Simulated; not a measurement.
**Geometry relaxation, with input and output: Cr₂FeS₄ (part 1 of 3)**

System: Cr₂FeS₄ (Fd-3m, 14 atoms in the cell).
Method: DFT PBE, scalar-relativistic, plane waves, PAW, spin-polarised.

The structure derives from an entry of the Crystallography Open Database. Figures and captions count atoms from 1; the log counts them from 0 in places.

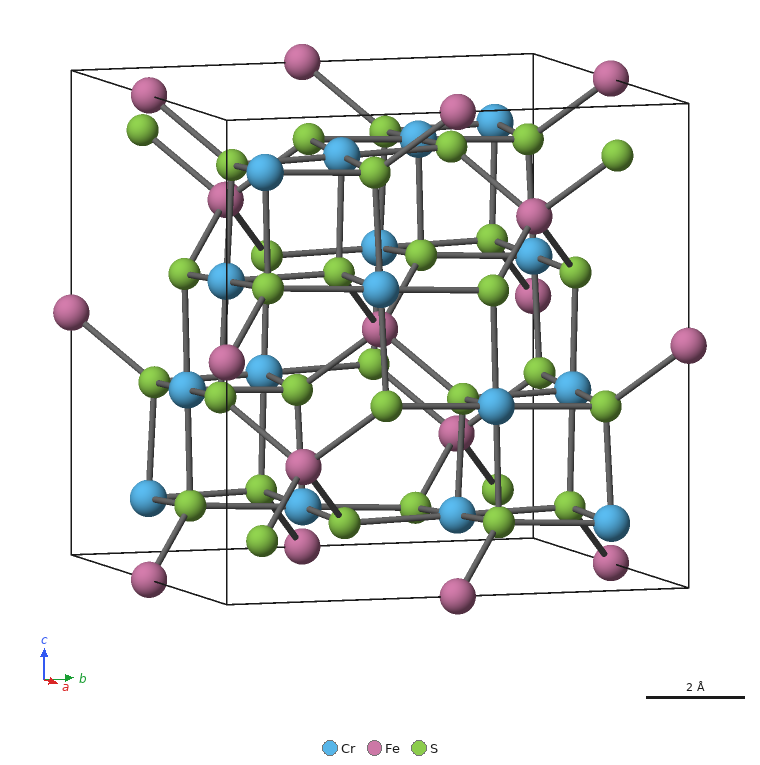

Figure 1. The structure as given in the input (ball-and-stick view of the cell 4 times as large as that of the calculation, set on its symmetry axes, seen slightly off an axis).

**The input**
```yaml
crystal:
  lattice:
    - [0.0, 4.98815, 4.98815]
    - [4.98815, 0.0, 4.98815]
    - [4.98815, 4.98815, 0.0]
  atoms:
    - { symbol: Cr, position: [0.125, 0.125, 0.125], spin: 3.02 }
    - { symbol: Cr, position: [0.625, 0.125, 0.125], spin: 3.02 }
    - { symbol: Cr, position: [0.125, 0.125, 0.625], spin: 3.02 }
    - { symbol: Cr, position: [0.125, 0.625, 0.125], spin: 3.02 }
    - { symbol: Fe, position: [0.75, 0.75, 0.75], spin: 3.37 }
    - { symbol: Fe, position: [0.5, 0.5, 0.5], spin: 3.37 }
    - { symbol: S, position: [0.88454, 0.88454, 0.88454] }
    - { symbol: S, position: [0.90362, 0.36546, 0.36546] }
    - { symbol: S, position: [0.88454, 0.88454, 0.34638] }
    - { symbol: S, position: [0.36546, 0.90362, 0.36546] }
    - { symbol: S, position: [0.34638, 0.88454, 0.88454] }
    - { symbol: S, position: [0.36546, 0.36546, 0.36546] }
    - { symbol: S, position: [0.88454, 0.34638, 0.88454] }
    - { symbol: S, position: [0.36546, 0.36546, 0.90362] }
basis:
  ecutwfc: 420
kpoints:
  mp_grid: { grid: [6, 6, 6] }
hamiltonian:
  xc: pbe
scf:
  occupations: { method: gaussian, width: 0.1 }
output:
  forces: true
  stress: true
  eigenvalues: true
  populations: true
  write_density: true
  write_potential: true
  elf: true
  volumetric_format: npy
magnetization:
  spin_polarized: true
relax:
  adjacent_minimum: "off"
  f_tol: 0.005
  max_steps: 80
  cell: { stress_tol: 0.05 }
```

Run on 4 threads of Intel Xeon @ 2.50GHz (Skylake/Cascade Lake), 189 GiB of memory available, shared host.

Run as:
```bash
dft run input.yaml --threads 4 --pin off --max-ram 10240MiB --backend cpu --events-out ev --progress --plain --runs-dir out
```

**Log**
```
Engine: dft, x86_64-unknown-linux-gnu
Pseudopotentials: kind: paw
Pseudopotential: Cr, paw, valence charge 14, recommended cutoff 420 eV (normal), Cr.paw
Pseudopotential: Fe, paw, valence charge 16, recommended cutoff 420 eV (normal), Fe.paw
Pseudopotential: S, paw, valence charge 6, recommended cutoff 420 eV (normal), S.paw
Functional definition: PBE
  parameter kappa = 0.804
  parameter beta = 0.06672455060314922
  exchange = pbe_x(kappa = kappa, mu = beta*pi^2/3)
  correlation = pbe_c(beta = beta)
Crystal: 14 atoms, lattice volume = 248.227 Å³
Basis set: ecut = 420 eV, 4909 PW (Γ), exchange–correlation on 96×96×96 points (8 copies of the dense FFT grid, shifted against one another)
Bands: 93, of which v1, the nominal top of the filled ones, is band 68 counted from 1 (67 counted from 0)
Symmetry: 48 space group operations
Space group: Fd-3m (ITA 227), of the structure as read, at distance tolerance 6.3e-5 Å
Magnetic group: BNS 227.128 (UNI 1630), of the structure as read, at distance tolerance 6.3e-5 Å
k-points: 16 of 216
Non-local potential: Cr, projectors of the file, l = 0: 3, l = 1: 2, l = 2: 3, l = 3: 1
Non-local potential: Fe, projectors of the file, l = 0: 3, l = 1: 2, l = 2: 3, l = 3: 1
Non-local potential: S, projectors of the file, l = 0: 2, l = 1: 2, l = 2: 2
PAW form: soft (Blöchl's): semilocal exchange-correlation on the pseudo side does not see the compensation charge
PAW one-centre angular grid: Cr, 590 points (default); XC on 64 Gauss nodes
PAW one-centre angular grid: Fe, 590 points (default); XC on 64 Gauss nodes
PAW one-centre angular grid: S, 110 points (default); XC on 64 Gauss nodes
Initial density: superposition of atomic densities (chi_scale 0.1, normalization cell, long waves kept (reshape's long-wave potential 0.03 eV rms))
Starting moments: Σ|m| = 18.82 μB on 6 of 14 sites
Initial wavefunctions: pseudopotential atomic-orbital guess
Functional: x = pbe(κ = 0.804, μ = 0.2195149727645171), c = pbe(β = 0.06672455060314922)
SCF iter   1: F=—  HF=-29699.466524 eV  |F-HF|=—  |Δ(HF+E_count)|=         —  Δρ=5.14e-2 (↑4.47e-2 ↓5.14e-2)  dr2=1.92e1  dr2_m=9.48e-1  M=19.558 μB ∫|m|=19.719 μB  β_m=0.30  ethr=3.10e-3  ⟨swp⟩=7.5  Hψ=11384  notcnv=0  defer=2
Mixer restart at iter 1: flushing history
preconditioner: auto → Kerker (q_TF=auto, 2.468 Å⁻¹)  [metal: Δε(μ)=0.018 eV  Ē_g=8.085 eV  σ=0.100 eV  W_gap=0.10  n_scr=58 (ndim 8)  ℏωp=22.1 eV  f_vac=0.000  D(μ)=17.03/eV (n_scr^D=168)]
spin=Collinear: Kerker preconditioning applied to the charge; magnetization (m = ρ↑ − ρ↓) channel mixes plain (no charge-response kernel on spin).
SCF iter   2: F=—  HF=-29696.746528 eV  |F-HF|=—  |Δ(HF+E_count)|=    2.72e0  Δρ=3.17e-2 (↑2.36e-2 ↓3.17e-2)  dr2=4.91e0  dr2_m=7.64e-1  M=19.813 μB ∫|m|=19.974 μB  β_m=0.44  ethr=3.10e-3  ⟨swp⟩=2.8  Hψ=5875  notcnv=0  defer=348
SCF iter   3: F=—  HF=-29696.104447 eV  |F-HF|=—  |Δ(HF+E_count)|=   6.42e-1  Δρ=1.35e-2 (↑1.33e-2 ↓1.35e-2)  dr2=6.75e-1  dr2_m=2.53e-1  M=19.974 μB ∫|m|=20.168 μB  β_m=0.63  ethr=3.10e-3  ⟨swp⟩=2.0  Hψ=4192  notcnv=0  defer=348
SCF iter   4: F=—  HF=-29696.336886 eV  |F-HF|=—  |Δ(HF+E_count)|=   2.32e-1  Δρ=9.73e-3 (↑4.01e-3 ↓9.73e-3)  dr2=3.45e-1  dr2_m=4.73e-2  M=19.832 μB ∫|m|=20.105 μB  β_m=0.77  ethr=4.96e-4  ⟨swp⟩=2.6  Hψ=4954  notcnv=0  defer=348
SCF iter   5: F=—  HF=-29696.431725 eV  |F-HF|=—  |Δ(HF+E_count)|=   9.48e-2  Δρ=7.00e-3 (↑7.00e-3 ↓2.15e-3)  dr2=1.23e-1  dr2_m=2.62e-2  M=19.836 μB ∫|m|=20.147 μB  β_m=0.76  ethr=2.54e-4  ⟨swp⟩=2.1  Hψ=5636  notcnv=0  defer=344
SCF iter   6: F=—  HF=-29696.416505 eV  |F-HF|=—  |Δ(HF+E_count)|=         —  Δρ=2.30e-3 (↑2.30e-3 ↓1.05e-3)  dr2=1.19e-2  dr2_m=3.70e-3  M=19.601 μB ∫|m|=19.989 μB  β_m=0.76  ethr=9.06e-5  ⟨swp⟩=2.0  Hψ=5171  notcnv=0  defer=344
Mixer restart at iter 6: flushing history
SCF iter   7: F=—  HF=-29696.422041 eV  |F-HF|=—  |Δ(HF+E_count)|=   5.54e-3  Δρ=5.60e-4 (↑5.60e-4 ↓5.26e-4)  dr2=2.69e-3  dr2_m=3.11e-4  M=19.597 μB ∫|m|=20.000 μB  β_m=0.83  ethr=8.72e-6  ⟨swp⟩=2.5  Hψ=4948  notcnv=0  defer=344
SCF iter   8: F=—  HF=-29696.423123 eV  |F-HF|=—  |Δ(HF+E_count)|=   1.08e-3  Δρ=6.67e-4 (↑5.53e-4 ↓6.67e-4)  dr2=3.17e-3  dr2_m=4.19e-5  M=19.617 μB ∫|m|=20.018 μB  β_m=0.80  ethr=1.98e-6  ⟨swp⟩=2.0  Hψ=4909  notcnv=0  defer=344
SCF iter   9: F=—  HF=-29696.423712 eV  |F-HF|=—  |Δ(HF+E_count)|=   5.89e-4  Δρ=2.85e-4 (↑2.85e-4 ↓2.04e-4)  dr2=6.41e-4  dr2_m=8.03e-6  M=19.602 μB ∫|m|=20.010 μB  β_m=0.80  ethr=1.98e-6  ⟨swp⟩=2.0  Hψ=5189  notcnv=0  defer=344
SCF iter  10: F=—  HF=-29696.423889 eV  |F-HF|=—  |Δ(HF+E_count)|=   1.77e-4  Δρ=2.35e-4 (↑2.35e-4 ↓1.95e-4)  dr2=5.59e-4  dr2_m=2.97e-5  M=19.616 μB ∫|m|=20.023 μB  β_m=0.74  ethr=4.72e-7  ⟨swp⟩=2.0  Hψ=5002  notcnv=0  defer=344
SCF iter  11: F=—  HF=-29696.423943 eV  |F-HF|=—  |Δ(HF+E_count)|=   5.46e-5  Δρ=6.29e-5 (↑4.52e-5 ↓6.29e-5)  dr2=5.64e-5  dr2_m=2.24e-6  M=19.609 μB ∫|m|=20.016 μB  β_m=0.87  ethr=4.11e-7  ⟨swp⟩=2.2  Hψ=3864  notcnv=0  defer=344
SCF iter  12: F=—  HF=-29696.423919 eV  |F-HF|=—  |Δ(HF+E_count)|=   2.43e-5  Δρ=7.06e-5 (↑2.92e-5 ↓7.06e-5)  dr2=1.69e-5  dr2_m=2.99e-6  M=19.605 μB ∫|m|=20.013 μB  β_m=0.93  ethr=4.15e-8  ⟨swp⟩=2.0  Hψ=4042  notcnv=0  defer=344
SCF iter  13: F=—  HF=-29696.423922 eV  |F-HF|=—  |Δ(HF+E_count)|=   3.15e-6  Δρ=1.61e-5 (↑1.46e-5 ↓1.61e-5)  dr2=2.09e-6  dr2_m=7.03e-8  M=19.606 μB ∫|m|=20.014 μB  β_m=0.97  ethr=1.24e-8  ⟨swp⟩=2.0  Hψ=4125  notcnv=0  defer=344
SCF iter  14: F=—  HF=-29723.103861 eV  |F-HF|=—  |Δ(HF+E_count)|=         —  Δρ=2.29e-1 (↑2.29e-1 ↓2.14e-1)  dr2=5.53e-1  dr2_m=1.12e2  M=-3.864 μB ∫|m|=16.872 μB  β_m=1.00  ethr=1.54e-9  ⟨swp⟩=2.0  Hψ=4128  notcnv=0  defer=344
Mixer restart at iter 14: flushing history
SCF iter  15: F=—  HF=-29697.878896 eV  |F-HF|=—  |Δ(HF+E_count)|=    2.52e1  Δρ=4.06e-2 (↑9.96e-3 ↓4.06e-2)  dr2=2.28e0  dr2_m=1.36e0  M=-4.019 μB ∫|m|=19.106 μB  β_m=0.97  ethr=3.68e-5  ⟨swp⟩=3.6  Hψ=8178  notcnv=0  defer=344
SCF iter  16: F=—  HF=-29697.856530 eV  |F-HF|=—  |Δ(HF+E_count)|=   2.24e-2  Δρ=2.90e-2 (↑1.22e-2 ↓2.90e-2)  dr2=3.38e0  dr2_m=2.05e-1  M=-4.000 μB ∫|m|=18.677 μB  β_m=0.76  ethr=3.68e-5  ⟨swp⟩=3.6  Hψ=8203  notcnv=0  defer=437
SCF iter  17: F=—  HF=-29697.251379 eV  |F-HF|=—  |Δ(HF+E_count)|=   6.05e-1  Δρ=4.91e-3 (↑3.10e-3 ↓4.91e-3)  dr2=1.27e-2  dr2_m=3.40e-2  M=-4.000 μB ∫|m|=19.226 μB  β_m=0.88  ethr=3.68e-5  ⟨swp⟩=3.2  Hψ=7134  notcnv=0  defer=443
SCF iter  18: F=—  HF=-29697.251519 eV  |F-HF|=—  |Δ(HF+E_count)|=         —  Δρ=1.79e-3 (↑1.79e-3 ↓1.58e-3)  dr2=2.45e-2  dr2_m=3.72e-4  M=-4.000 μB ∫|m|=19.315 μB  β_m=0.88  ethr=9.31e-6  ⟨swp⟩=2.0  Hψ=5772  notcnv=0  defer=443
Mixer restart at iter 18: flushing history
SCF iter  19: F=—  HF=-29697.254584 eV  |F-HF|=—  |Δ(HF+E_count)|=   3.07e-3  Δρ=3.00e-3 (↑2.82e-3 ↓3.00e-3)  dr2=5.76e-2  dr2_m=6.67e-4  M=-4.000 μB ∫|m|=19.387 μB  β_m=0.61  ethr=9.31e-6  ⟨swp⟩=2.5  Hψ=5522  notcnv=0  defer=443  recentre
SCF iter  20: F=—  HF=-29697.247049 eV  |F-HF|=—  |Δ(HF+E_count)|=   7.53e-3  Δρ=2.90e-4 (↑2.90e-4 ↓1.77e-4)  dr2=4.48e-4  dr2_m=8.05e-5  M=-4.000 μB ∫|m|=19.350 μB  β_m=0.81  ethr=9.31e-6  ⟨swp⟩=2.0  Hψ=5749  notcnv=0  defer=444
SCF iter  21: F=—  HF=-29697.247068 eV  |F-HF|=—  |Δ(HF+E_count)|=   1.87e-5  Δρ=2.20e-4 (↑6.12e-5 ↓2.20e-4)  dr2=1.37e-4  dr2_m=2.79e-5  M=-4.000 μB ∫|m|=19.368 μB  β_m=0.84  ethr=3.29e-7  ⟨swp⟩=2.7  Hψ=4325  notcnv=0  defer=444
SCF iter  22: F=—  HF=-29697.247075 eV  |F-HF|=—  |Δ(HF+E_count)|=   6.44e-6  Δρ=1.33e-4 (↑2.95e-5 ↓1.33e-4)  dr2=3.26e-5  dr2_m=9.56e-6  M=-4.000 μB ∫|m|=19.367 μB  β_m=0.74  ethr=1.01e-7  ⟨swp⟩=2.0  Hψ=5113  notcnv=0  defer=446
SCF iter  23: F=—  HF=-29697.247076 eV  |F-HF|=—  |Δ(HF+E_count)|=   1.98e-6  Δρ=5.54e-5 (↑1.60e-5 ↓5.54e-5)  dr2=1.07e-5  dr2_m=1.19e-6  M=-4.000 μB ∫|m|=19.366 μB  β_m=0.87  ethr=2.40e-8  ⟨swp⟩=2.0  Hψ=4669  notcnv=0  defer=446
SCF iter  24: F=—  HF=-29697.247078 eV  |F-HF|=—  |Δ(HF+E_count)|=   1.71e-6  Δρ=9.48e-6 (↑3.47e-6 ↓9.48e-6)  dr2=4.42e-7  dr2_m=4.76e-8  M=-4.000 μB ∫|m|=19.367 μB  β_m=0.93  ethr=7.88e-9  ⟨swp⟩=2.5  Hψ=4307  notcnv=0  defer=444
SCF iter  25: F=—  HF=-29697.247078 eV  |F-HF|=—  |Δ(HF+E_count)|=   1.54e-7  Δρ=4.30e-6 (↑2.28e-6 ↓4.30e-6)  dr2=1.19e-7  dr2_m=3.68e-9  M=-4.000 μB ∫|m|=19.367 μB  β_m=0.97  ethr=3.25e-10  ⟨swp⟩=2.1  Hψ=4173  notcnv=0  defer=444
SCF iter  26: F=—  HF=-29697.247078 eV  |F-HF|=—  |Δ(HF+E_count)|=   3.19e-8  Δρ=4.99e-7 (↑4.99e-7 ↓4.79e-7)  dr2=3.94e-9  dr2_m=8.08e-11  M=-4.000 μB ∫|m|=19.367 μB  β_m=0.98  ethr=8.78e-11  ⟨swp⟩=2.0  Hψ=4128  notcnv=0  defer=444
SCF iter  27: F=-29697.247078 eV  HF=-29697.247078 eV  |F-HF|=3.43e-9  |Δ(HF+E_count)|=   5.58e-9  Δρ=8.92e-7 (↑3.05e-7 ↓8.92e-7)  dr2=4.03e-9  dr2_m=2.53e-10  M=-4.000 μB ∫|m|=19.367 μB  ethr=2.90e-12  ⟨swp⟩=12.0  Hψ=18946  notcnv=0
SCF 1 converged in 27 iterations: F = -29697.247078 eV  dr2 = 4.03e-9
  greatest PAW one-centre occupation: 1.003 electrons in one spin orbital (limit 2), on the Fe atom at site 5 (counted from 0), in its partial waves of l = 1
relax step   1: F+E_penalty+E_count = -29697.24707839 eV  Δ(F+E_penalty+E_count) = +0.000e0 eV  max|allowed force component| = 1.780e-1 eV/Å  Δτ_max = 0.0000 Å  P = -1.407 GPa  Ω = 248.227 Å³  (27 SCF iters, dr2 threshold 1.00e-7 eV, accepted)
Crystal: 14 atoms, lattice volume = 245.352 Å³
Basis set: ecut = 420 eV, 4813 PW (Γ), exchange–correlation on 96×96×96 points (8 copies of the dense FFT grid, shifted against one another)
Initial density: handed on by an earlier stage of this run
Starting moments: Σ|m| = 18.82 μB on 6 of 14 sites; this step starts from the density that it was given
Initial wavefunctions: those handed on with the density
iter 1 solved again at ethr=5.57e-6 eV; its pass at ethr=3.10e-3 eV (dr2=7.57e-3 eV) is discarded
SCF iter   1: F=—  HF=-29697.291225 eV  |F-HF|=—  |Δ(HF+E_count)|=         —  Δρ=2.42e-3 (↑2.42e-3 ↓1.33e-3)  dr2=7.94e-3  dr2_m=6.00e-3  M=-4.000 μB ∫|m|=19.165 μB  β_m=0.65  ethr=5.57e-6  ⟨swp⟩=1.8  Hψ=12660  notcnv=0
preconditioner: auto → Kerker (q_TF=auto, 1.928 Å⁻¹)  [metal: Δε(μ)=0.024 eV  Ē_g=7.848 eV  σ=0.100 eV  W_gap=0.14  n_scr=26 (ndim 8)  ℏωp=22.2 eV  f_vac=0.013  D(μ)=7.95/eV (n_scr^D=58)]
spin=Collinear: Kerker preconditioning applied to the charge; magnetization (m = ρ↑ − ρ↓) channel mixes plain (no charge-response kernel on spin).
SCF iter   2: F=—  HF=-29697.290983 eV  |F-HF|=—  |Δ(HF+E_count)|=   2.42e-4  Δρ=1.02e-3 (↑9.01e-4 ↓1.02e-3)  dr2=3.49e-3  dr2_m=1.06e-3  M=-4.000 μB ∫|m|=19.216 μB  β_m=0.46  ethr=5.57e-6  ⟨swp⟩=2.0  Hψ=5429  notcnv=0
SCF iter   3: F=—  HF=-29697.292594 eV  |F-HF|=—  |Δ(HF+E_count)|=   1.61e-3  Δρ=5.90e-4 (↑5.73e-4 ↓5.90e-4)  dr2=7.09e-4  dr2_m=6.77e-4  M=-4.001 μB ∫|m|=19.212 μB  β_m=0.65  ethr=2.57e-6  ⟨swp⟩=2.0  Hψ=5297  notcnv=0
SCF iter   4: F=—  HF=-29697.294273 eV  |F-HF|=—  |Δ(HF+E_count)|=   1.68e-3  Δρ=3.14e-4 (↑7.41e-5 ↓3.14e-4)  dr2=4.61e-4  dr2_m=6.96e-5  M=-4.001 μB ∫|m|=19.218 μB  β_m=0.82  ethr=5.21e-7  ⟨swp⟩=2.0  Hψ=4419  notcnv=0
SCF iter   5: F=—  HF=-29697.294610 eV  |F-HF|=—  |Δ(HF+E_count)|=   3.37e-4  Δρ=2.03e-4 (↑2.03e-4 ↓1.09e-4)  dr2=9.98e-5  dr2_m=1.97e-5  M=-4.001 μB ∫|m|=19.214 μB  β_m=0.80  ethr=3.39e-7  ⟨swp⟩=2.0  Hψ=5187  notcnv=0
SCF iter   6: F=—  HF=-29697.294585 eV  |F-HF|=—  |Δ(HF+E_count)|=   2.57e-5  Δρ=9.00e-5 (↑7.99e-5 ↓9.00e-5)  dr2=3.03e-5  dr2_m=5.23e-6  M=-4.001 μB ∫|m|=19.210 μB  β_m=0.82  ethr=7.34e-8  ⟨swp⟩=2.0  Hψ=5104  notcnv=0
SCF iter   7: F=—  HF=-29697.294594 eV  |F-HF|=—  |Δ(HF+E_count)|=   9.02e-6  Δρ=1.38e-5 (↑6.18e-6 ↓1.38e-5)  dr2=1.30e-6  dr2_m=5.74e-8  M=-4.001 μB ∫|m|=19.212 μB  β_m=0.91  ethr=2.23e-8  ⟨swp⟩=2.0  Hψ=5181  notcnv=0
SCF iter   8: F=-29697.294594 eV  HF=-29697.294595 eV  |F-HF|=1.02e-6  |Δ(HF+E_count)|=   1.18e-6  Δρ=1.27e-5 (↑6.92e-6 ↓1.27e-5)  dr2=1.16e-6  dr2_m=3.98e-8  M=-4.001 μB ∫|m|=19.212 μB  ethr=9.57e-10  ⟨swp⟩=6.8  Hψ=18370  notcnv=0
the starting moments were not kept: 4 of 6 ended reversed and 2 kept their direction, counting a site from 0.1 μB. The largest reversed, site 2 (counted from 0, in the order of the report's site_moments_mub), started with +3.02 μB and closes at -2.6e0 μB in its sphere.
SCF 2 converged in 8 iterations: F = -29697.294594 eV  dr2 = 1.16e-6
[... from here on the iterations of each SCF are left out, up to the last one ...]
relax step   2: F+E_penalty+E_count = -29697.29459399 eV  Δ(F+E_penalty+E_count) = -4.752e-2 eV  max|allowed force component| = 7.918e-2 eV/Å  Δτ_max = 0.0152 Å  P = -0.775 GPa  Ω = 245.352 Å³  energy of the carried Pulay correction = +6.344e-4 eV  (8 SCF iters, dr2 threshold 1.40e-6 eV, accepted)
```

The PBE cell relaxation behind this (14 atoms in its input) took 4.1 min of wall time on 4 threads of Intel Xeon at 2.5 GHz (Skylake/Cascade Lake). The machine was shared, and the program was a development build.
